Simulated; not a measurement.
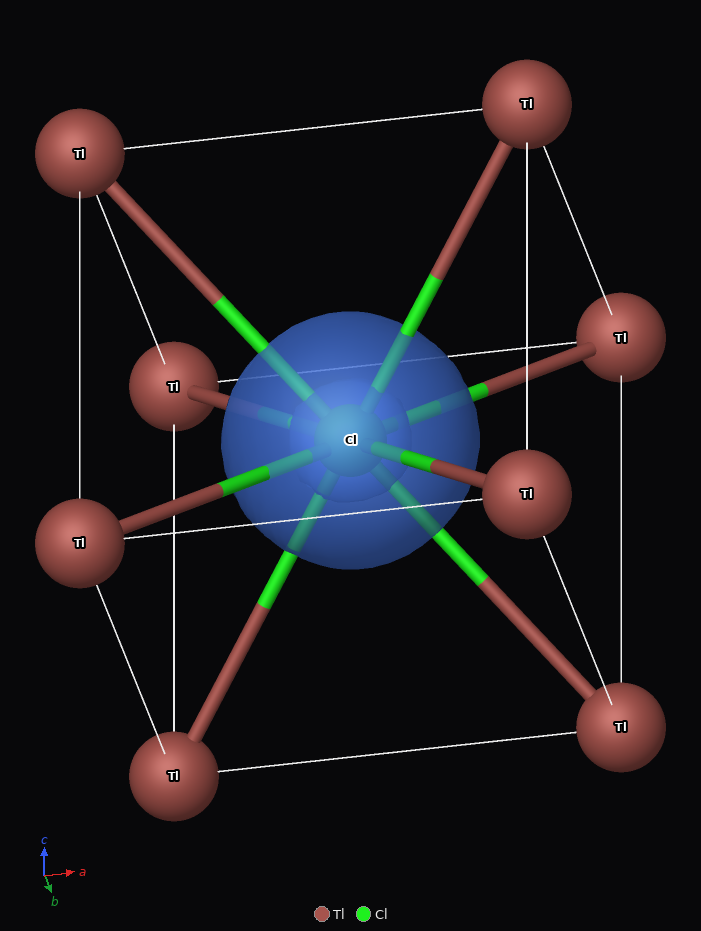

TlCl. Isosurface of the ELF at 0.8 (blue), seen at an oblique angle. Only the valence region is drawn (cores and ρ < 0.01 e/Å³ removed). Sticks mark near contacts.

Space group Pm-3m.

All numbers below come from an electronic-structure code, DFT PBEsol, scalar-relativistic, plane waves, PAW.

Core electrons are frozen (PAW), and the valence fields are smoothed inside the atomic spheres.

```yaml
crystal:
  lattice:
    - [3.76951, 0.00000, 0.00000]
    - [0.00000, 3.76951, 0.00000]
    - [0.00000, 0.00000, 3.76951]
  atoms:
    - { symbol: Tl, position: [0.00000, 0.00000, 0.00000] }
    - { symbol: Cl, position: [0.50000, 0.50000, 0.50000] }
```

Question: What do the ELF domains correspond to?

Answer: The ELF exceeds this value in one region wrapped around Cl (its valence shell), counted in one cell of 2 atoms. Any copies at cell faces, edges or corners count once. Along the contacts the grid gives the following. Tl–Cl (3.26 Å): the ELF is about 0.10 at the midpoint (no localised pair shows between them).

The PBEsol cell relaxation behind this (2 atoms in its input) took 6 s on one thread of Intel Xeon 6975P-C (Granite Rapids). Command: `dft run input.yaml --threads 1 --pin off --max-ram 2560MiB --backend cpu --events-out ev --progress --plain --runs-dir out`. The host was shared, so the time is rough. The program was a development build.
